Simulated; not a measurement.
# A point defect in SiO2: what the electrons do

Supercell: a = 10.22 Å, b = 7.96 Å, c = 9.91 Å, α = 90.00°, β = 90.00°, γ = 90.00°.

Method: DFT PBE, scalar-relativistic, plane waves, PAW.

Core electrons are frozen (PAW), so the maps are meaningful between the atoms, not at the nuclei.

### 1. The defect

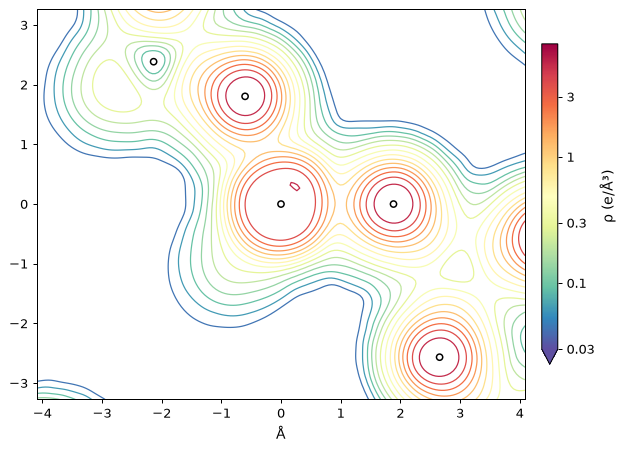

A point defect in SiO2, in a 48-site supercell (relaxed): valence pseudo-density, on a plane through the defect site (centre) and two of its neighbours; periodic copies of the defect may show near the edges. Circles mark nuclei.

Host space group Ima2; k mesh 1×2×1, Gaussian smearing of 0.05 eV; spin-polarised. The whole host distorts in the relaxation (its database cell isn't a minimum at this level), so more than the defect changes. Periodic copies of the defect are only 8.0 Å apart, so its states may overlap. The defect started at one place with small seeded moments; other sites and spin states weren't tried.

**Which defect is it: an oxygen vacancy, W on a silicon site or interstitial Li?**

W on a silicon site: the site holds an atom whose density differs from that of its host twins. Counted by group (filled d shells left out), the cell holds 2 valence electrons more than the perfect one.

### 2. Spin

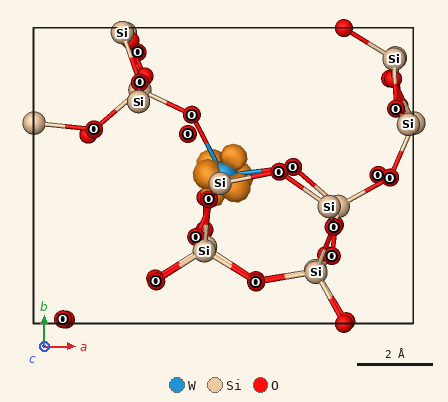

W on a silicon site in SiO2 (48-site supercell, relaxed). Spin density (up less down): orange surfaces at +0.3, none at −0.3 e/Å³, in the supercell (defect at the centre) seen along the c axis.

**What does the spin density show?**

The supercell carries 2.0 μB. The unpaired spin is localised: over 95 % of it stands above the even share that like atoms far from the site hold, and over 95 % lies on the five atoms within 2.0 Å of the site, out of 48. The largest shares are on the W atom at the site (65 %) and four O atoms 1.9 Å from the site (30 % together). Shares are sums over atomic cells sized by the Bader volumes, so neighbours' cells catch the tails of the central atom's orbitals, and their own moments can be near zero or opposite.

### 3. States near the Fermi level

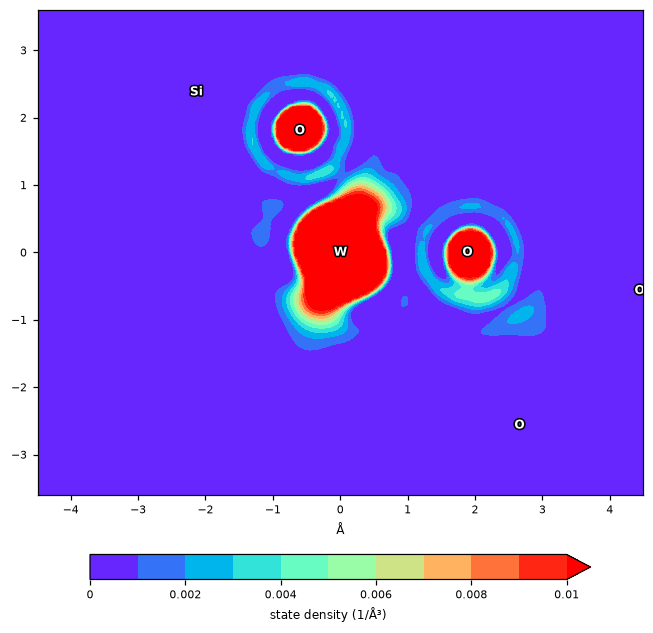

W on a silicon site in SiO2 (48-site supercell, relaxed). Density of the Kohn–Sham states between −0.63 and −0.56 eV from the Fermi level (set midway between the highest filled and lowest empty level), scaled to one electron: a map on a plane through the defect site (centre) and two of its neighbours; periodic copies of the defect may show near the edges.

**Describe this state.**

The state is localised: over 95 % of it stands above the even share that like atoms far from the site hold, and over 95 % lies on the five atoms within 2.0 Å of the site, out of 48. The largest shares are on the W atom at the site (55 %), three O atoms 1.9 Å from the site (35 % together) and one O atom 1.9 Å from the site (under 10 %). Shares are sums over atomic cells sized by the Bader volumes. Projected on a minimal set of atomic orbitals, a measure other than the cells, its character is W 5d (70 %) and O 2p (25 %). The window holds 1 spin-orbital, filled, all of one spin. The perfect supercell's gap on this k mesh is 5.7 eV (semilocal functionals narrow gaps, and a coarse mesh can miss the band edges).

### 4. Another window

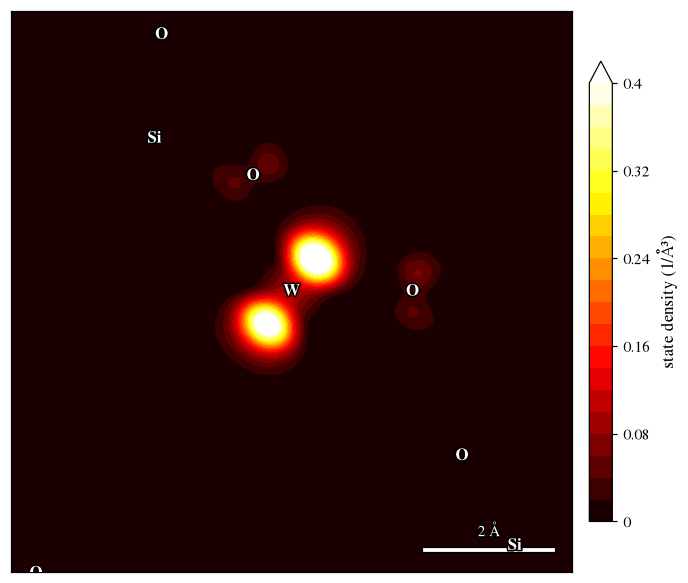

W on a silicon site in SiO2 (48-site supercell, relaxed). Density of the Kohn–Sham states between −0.90 and −0.84 eV from the Fermi level (set midway between the highest filled and lowest empty level), scaled to one electron: a map on a plane through the defect site (centre) and two of its neighbours; periodic copies of the defect may show near the edges.

**Describe this state.**

The state is localised: over 95 % of it stands above the even share that like atoms far from the site hold, and about 95 % lies on the five atoms within 2.0 Å of the site, out of 48. The largest shares are on the W atom at the site (55 %), two O atoms 1.9 Å from the site (25 % together) and two O atoms 1.9 Å from the site (15 % together).
- Shares are sums over atomic cells sized by the Bader volumes.
- Projected on a minimal set of atomic orbitals, a measure other than the cells, its character is W 5d (70 %) and O 2p (20 %).
- The window holds 1 spin-orbital, filled, all of one spin.
- The perfect supercell's gap on this k mesh is 5.7 eV (semilocal functionals narrow gaps, and a coarse mesh can miss the band edges).

### 5. Changing the charge

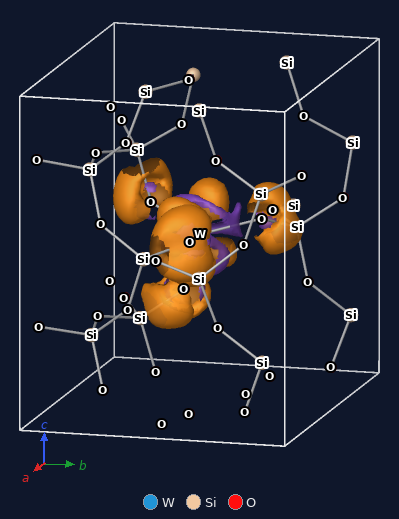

W on a silicon site in SiO2 (48-site supercell, charge +1 at the neutral defect's positions). Change of density from the neutral defect, for each electron removed, positive where density is lost: orange surfaces at +0.015 and purple ones at −0.015 1/Å³, in the supercell (defect at the centre) seen slightly off an axis (the regions close to the nuclei are left out). Cores are masked to 1.0 Å (W), 0.8 Å (Si) and 0.6 Å (O).

Host space group Ima2; k mesh 1×2×1, Gaussian smearing of 0.05 eV; spin-polarised; the charge is compensated by a uniform background, with no correction for the cell's size. The whole host distorts in the relaxation (its database cell isn't a minimum at this level), so more than the defect changes. The W atom has relaxed 0.6 Å away from where it was put; distances are from its end position. Periodic copies of the defect are only 8.0 Å apart, so its states may overlap. The defect started at one place with small seeded moments; other sites and spin states weren't tried.

**Where does the charge come from or go?**

The map is the change of the whole density, so it holds the host's screening as well as the carrier: about 70 % of it stands above the even share that like atoms far from the site hold, and about 65 % lies on the five atoms within 2.0 Å of the site, out of 48. The largest shares are on the W atom at the site (20 %) and four O atoms 1.9 Å from the site (45 % together). Shares are sums over atomic cells sized by the Bader volumes. The moment goes from 2.0 to 1.0 μB. The moment changes by about one μB, so the electron removed is of one spin; this alone doesn't say whether it belongs to the defect or to a host band.

Run times: 4.2 min (neutral defect), 8.7 s (perfect supercell), 30 s (state densities) and 4.3 min (charged defect), on 4 threads of Arm Neoverse N1, on a shared host.
